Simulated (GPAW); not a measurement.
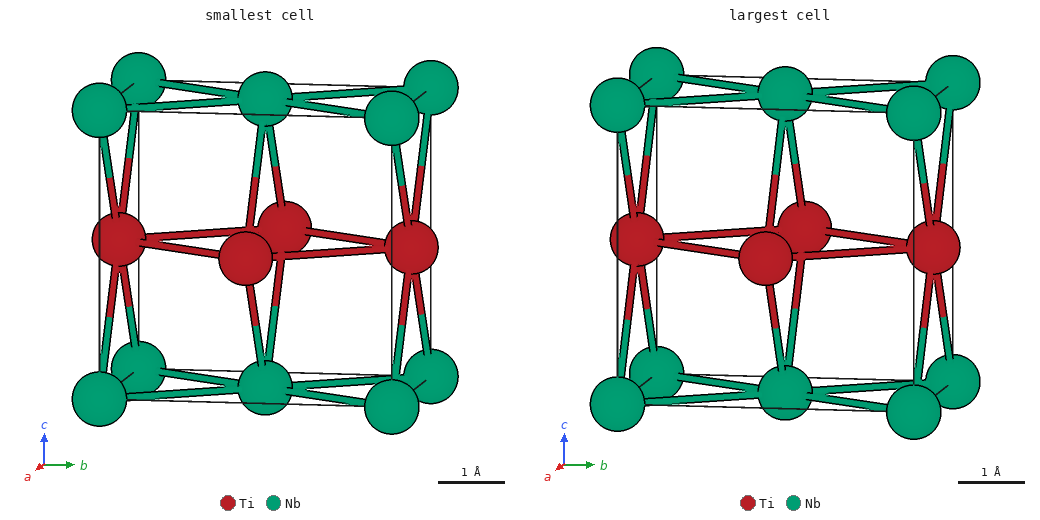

TiNb, space group Cmmm (No. 65), relaxed (cell and atoms, zero pressure) with five choices of dispersion term on top of PBEsol; the smallest and the largest of the relaxed conventional cells are drawn to one scale (sticks follow a distance rule). The start was a structure listed in the Materials Project. It needn't be the stable form of this composition.

Alike in all runs: GPAW 26.7.0; functional PBEsol; potentials PAW data sets generated in the run's folder for this functional; cutoff 600 eV; k mesh 7 × 7 × 4 on the run's cell of 2 atoms; occupations fermi-dirac, width 0.05 eV; no spin polarisation; no spin-orbit coupling. All runs are metallic.

| level | volume (Å³/atom) | a (Å) | b (Å) | c (Å) |
| --- | --- | --- | --- | --- |
| D3(BJ)-ATM | 16.29 | 3.251 | 4.537 | 4.418 |
| none | 16.90 | 3.234 | 4.566 | 4.578 |
| D3 | 16.20 | 3.112 | 4.511 | 4.615 |
| D3(BJ) | ? | ? | ? | ? |
| D4 | 16.72 | 3.283 | 4.581 | 4.447 |

What does D3(BJ) give?

Volume 16.11 Å³/atom; a 3.234 Å; b 4.506 Å; c 4.422 Å. That is the smallest volume of all.

Order the levels by the relaxed volume, smallest first.

D3(BJ) (16.11 Å³/atom), D3 (16.20 Å³/atom), D3(BJ)-ATM (16.29 Å³/atom), D4 (16.72 Å³/atom), none (16.90 Å³/atom). Rows within a few tenths of a per cent can't be told apart.

Caveat: the grids may change between steps; pairwise dispersion terms can overbind metals strongly.

Time and hardware: 5 timed runs behind this (inputs of 2 atoms) needed 82 s to 5.7 min of wall time each (median 3 min), on one thread of Arm Neoverse V2. For example: PBEsol cell relaxation, 82 s; PBEsol+D3(BJ) cell relaxation, 3 min; PBEsol+D3 cell relaxation, 3 min; PBEsol+D4 cell relaxation, 5.7 min. Each time covers all that its run computed. The hosts were shared, so the times are rough.
